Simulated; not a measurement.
Al10Si2O19

The calculation's input:

```
crystal:
  lattice:
    - [7.4850928795, 0.0, 0.0]
    - [0.0, 2.95036, 0.0]
    - [-0.0543470009, 0.0, 16.0497355792]
  atoms:
    - { symbol: Al, position: [0.010677, 0.0, 0.994481] }
    - { symbol: Al, position: [0.986294, 0.0, 0.50231] }
    - { symbol: Al, position: [0.348758, 0.5, 0.085866] }
    - { symbol: Al, position: [0.253673, 0.5, 0.639318] }
    - { symbol: Al, position: [0.648602, 0.5, 0.929356] }
    - { symbol: Al, position: [0.769221, 0.5, 0.349527] }
    - { symbol: Al, position: [0.747145, 0.5, 0.110861] }
    - { symbol: Al, position: [0.839387, 0.5, 0.661215] }
    - { symbol: Al, position: [0.519294, 0.0, 0.763428] }
    - { symbol: Al, position: [0.481574, 0.0, 0.245676] }
    - { symbol: Si, position: [0.146131, 0.5, 0.814279] }
    - { symbol: Si, position: [0.154657, 0.5, 0.343452] }
    - { symbol: O, position: [0.597015, 0.0, 0.874757] }
    - { symbol: O, position: [0.87256, 0.0, 0.093263] }
    - { symbol: O, position: [0.358405, 0.5, 0.797459] }
    - { symbol: O, position: [0.660574, 0.5, 0.731683] }
    - { symbol: O, position: [0.124302, 0.5, 0.549688] }
    - { symbol: O, position: [0.340371, 0.5, 0.290271] }
    - { symbol: O, position: [0.878506, 0.5, 0.950699] }
    - { symbol: O, position: [0.056932, 0.5, 0.719212] }
    - { symbol: O, position: [0.971999, 0.5, 0.29097] }
    - { symbol: O, position: [0.168345, 0.5, 0.014092] }
    - { symbol: O, position: [0.562458, 0.5, 0.032846] }
    - { symbol: O, position: [0.615269, 0.5, 0.200998] }
    - { symbol: O, position: [0.870992, 0.5, 0.451993] }
    - { symbol: O, position: [0.097205, 0.0, 0.858662] }
    - { symbol: O, position: [0.163498, 0.0, 0.400092] }
    - { symbol: O, position: [0.373702, 0.0, 0.660373] }
    - { symbol: O, position: [0.843174, 0.0, 0.603376] }
    - { symbol: O, position: [0.340084, 0.0, 0.145098] }
    - { symbol: O, position: [0.641197, 0.0, 0.338098] }
kpoints:
  mp_grid: { grid: [3, 8, 2] }
scf:
  occupations: { method: fermi_dirac, width: 0.02 }
hamiltonian:
  xc: pbe
  pseudopotentials: { kind: paw }
output:
  forces: true
  stress: true
  populations: true
  efg:
    quadrupole_moments_barn: { Al: 0.1466, O: -0.02558 }
    contact_densities: true
  write_density: true
  write_potential: true
  elf: true
  volumetric_format: npy
```

Command:

```sh
dft run input.yaml --threads 1 --pin off --max-ram 2560MiB --backend cpu --events-out ev --progress --plain --runs-dir out
```

Below, planes, directions and counts refer to the conventional cell (a = 7.49 Å, b = 2.95 Å, c = 16.05 Å, α = 90.00°, β = 90.19°, γ = 90.00°).

Space group Pm; a cell that goes back to a database of computed crystals (as listed there, or changed since), not necessarily the ambient phase.

The calculation used DFT, PBE, plane-wave PAW, default files, scalar-relativistic.

The density is the valence pseudo-density of a PAW calculation; it isn't the true density close to the nuclei.

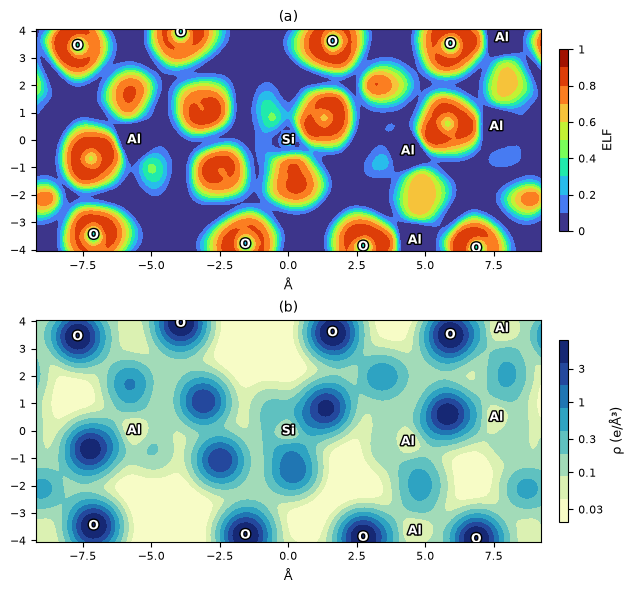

Figure 1. (a) ELF; (b) valence electron density on the (111) plane of the conventional cell.

### What does the map show?

- The plane passes through Al, Si and O nuclei.
- Atoms just off the plane (Al, 0.7 Å away and O, 0.3 Å away) can leave unmarked features too.
- The density dies away to nearly zero in the voids.
- The ELF also peaks beside O, away from the bonds: lone-pair regions.

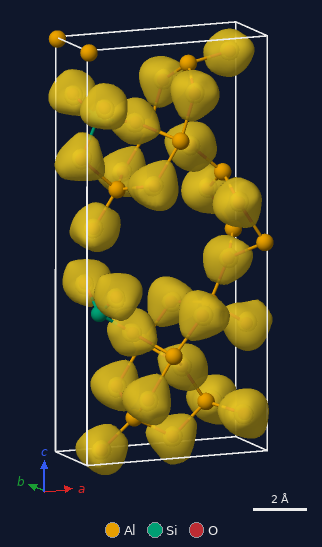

Figure 2. Isosurface of the ELF at 0.7 (yellow), seen slightly off an axis. Only the valence region is drawn (cores and ρ < 0.01 e/Å³ removed). Sticks mark near contacts.

### What do the ELF domains correspond to?

The surface consists of 19 regions on O in which the atom's valence shell and bonds are merged, counted in one cell of 31 atoms. Regions shared between cells count once. Profiles from the grid: Si–O (1.60 Å): the ELF peaks at about 0.85 between the atoms; a shared but strongly polarised pair. Al–O (1.73 Å): the ELF peaks at about 0.85 in the valence shell of O, 0.7 Å from its nucleus, and is about 0.80 at the midpoint.

### Does the calculation make it a metal, or give it a gap?

It is gapped, with a Kohn–Sham gap of 3.6 eV at the computed k-points, an upper bound to the gap of this method.

Cost: the run behind this (31 atoms in its input) needed 2.7 min of wall time on one thread of Arm Neoverse V2. The host was shared with other jobs. The program was a development build.
